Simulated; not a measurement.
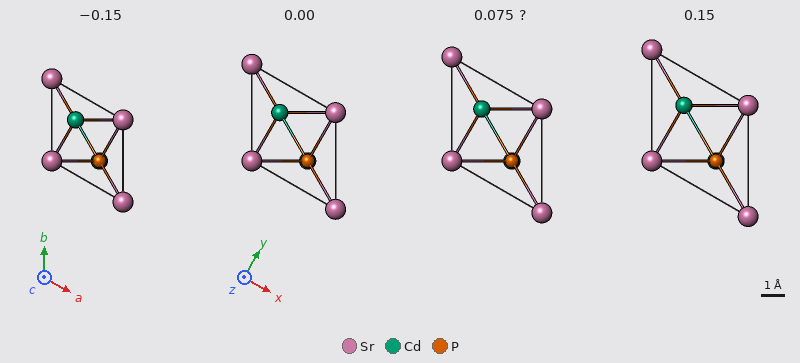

A scan of a crystal of SrCd2P2 (P-3m1): the cell is strained equally along x and y, with the atoms kept at their fractional coordinates. x, y and z are the Cartesian axes of the input. A ball-and-stick model of the cell of the calculation, seen along the c axis.

These are results of DFT PBEsol, scalar-relativistic, plane waves, PAW, not measurements. Settings: plane-wave cutoff 420 eV; k-point mesh 9 × 9 × 4; occupations gaussian; smearing width 0.05 eV; no spin polarisation. Energies (free energies at the smearing named) are counted from the cell as listed in its source, which wasn't relaxed.

```tsv
strain	energy change (meV/atom)
−0.1500	691
−0.1125	316
−0.0750	103
−0.0375	8
0.0000	0
0.0375	52
0.0750	?
0.1125	263
0.1312	329
0.1500	397
```

Fill in the missing row.

A straight line between the two neighbours gives 158 meV/atom. A cubic through the four nearest rows (0.0000, 0.0375, 0.1125, 0.1312) gives, with Lagrange weights, (−0.1428)(0) + (0.5998)(52) + (1.0018)(263) + (−0.4588)(329) = 144 meV/atom. The calculation gives 145 meV/atom, so the cubic is 1 meV/atom too low and the straight line 13 meV/atom too high, as the curve bends upwards here.

The whole profile:

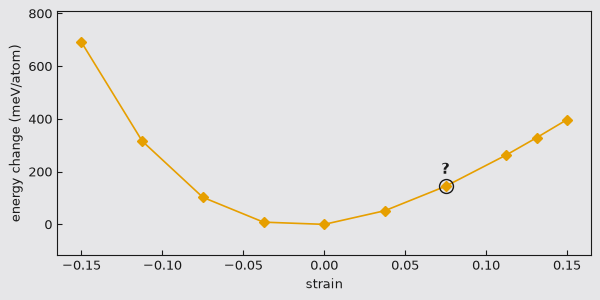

Run times: 10 of the runs behind this (PBEsol single point; inputs of 5 atoms) took 3.4 to 6.5 s of wall time each (median 5.1 s), on one thread (processor not recorded). The program was a development build.
